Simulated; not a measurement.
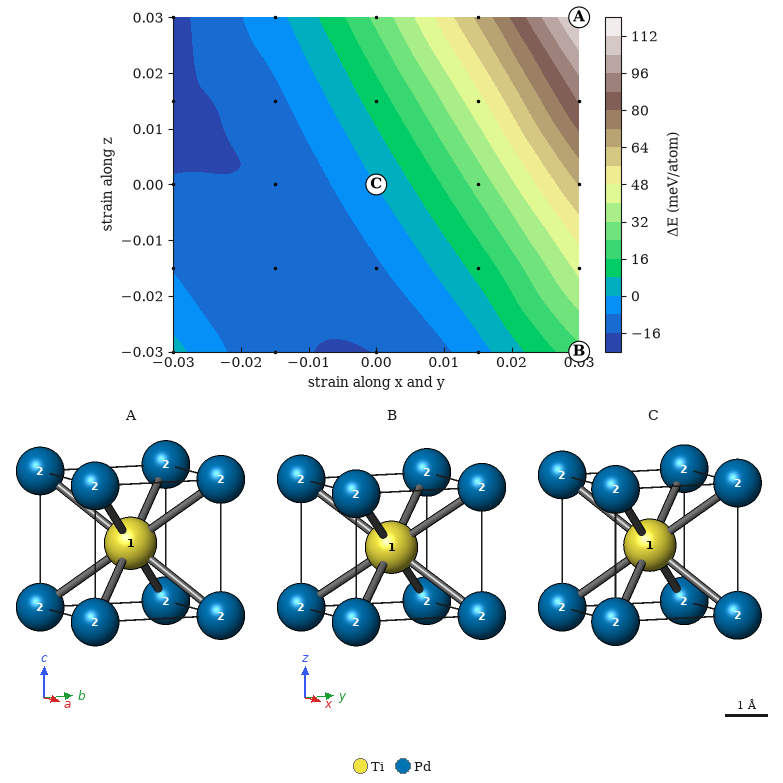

Crystalline TiPd (Pm-3m): the cell is strained equally along x and y and separately along z, with the atoms kept at their fractional coordinates. x, y and z are the Cartesian axes of the input. The map is interpolated between the computed points (dots). The lettered frames are marked on it. A ball-and-stick model of the cell of the calculation, seen slightly off an axis.

Level of theory: DFT PBEsol, scalar-relativistic, plane waves, PAW. Set-up: plane-wave cutoff 420 eV; k-point mesh 16 × 16 × 16; occupations gaussian; smearing width 0.15 eV; no spin polarisation. Energies (free energies at the smearing named) are counted from the cell as listed in its source, which wasn't relaxed.

Where is the lowest point of the map, and what else does it tell?

Answer. In pairs of (strain along x and y; strain along z): the lowest computed point lies at (−0.030, 0.015) (−18.8 meV/atom), the highest at (0.030, 0.030) (114.4 meV/atom). It lies on the edge of the grid, so the true minimum may be outside the range scanned. The pressure runs from −16.8 GPa at (0.030, 0.030) to 8.7 GPa at (−0.030, −0.030). The frames lie at A (0.030, 0.030): 114.4 meV/atom, B (0.030, −0.030): 21.7 meV/atom, C (0.000, 0.000): 0.0 meV/atom.

The computed points:

Rows: strain along x and y; columns: strain along z; values in meV/atom.

```csv
,−0.030,−0.015,0.000,0.015,0.030
−0.030,2.3,−8.4,−15.4,−18.8,−18.7
−0.015,−14.4,−15.9,−14.5,−10.0,−2.5
0.000,−15.8,−9.2,0.0,11.7,25.9
0.015,−3.3,10.5,26.7,45.0,65.3
0.030,21.7,41.9,64.3,88.5,114.4
```

Time and hardware: 25 of the runs behind this (PBEsol single point; inputs of 2 atoms) took 5.2 to 18 s of wall time each (median 13 s), on one thread of Arm Neoverse V1. Launch command: `dft run input.yaml --threads 1 --pin off --max-ram 2560MiB --backend cpu --events-out ev --progress --plain --runs-dir out`. The hosts were shared with other jobs. The program was a development build.
